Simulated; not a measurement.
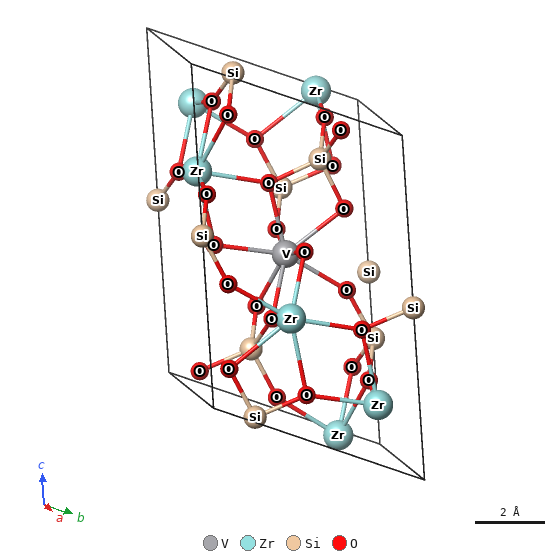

Ball-and-stick representation of a periodic structure, projected slightly off an axis. The supercell is drawn as a box. The host is ZrSiO4, in a cell of 36 sites, and the cell is neutral.

Describe the defect.

Answer. Vanadium on a zirconium site (a substitutional impurity). It is bonded to eight O at about 2.1 Å. Some metal-metal contacts may not be counted.

Level of theory and settings: DFT PBE, scalar-relativistic, plane waves, PAW, a basis cut at 420 eV, Brillouin-zone sampling on a 2×2×2 mesh, Gaussian smearing of 0.02 eV, collinear spins.

Is a magnetic moment found?

Answer. Yes, a net moment of 1.0 μB per cell in this solution.

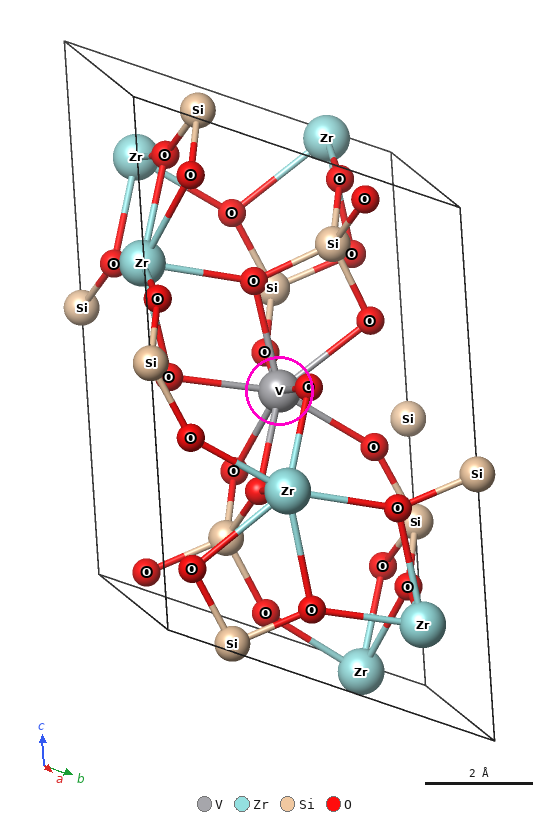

The same cell with a ring at the defect's site.

The atoms were relaxed in the host's cell with DFT PBE, scalar-relativistic, plane waves, PAW.

The PBE relaxation behind this (36 atoms in its input) took 40 s of wall time on 8 threads of Arm Neoverse V1, with a peak memory of 2.2 GiB. The machine was shared with other jobs. The program was a development build.
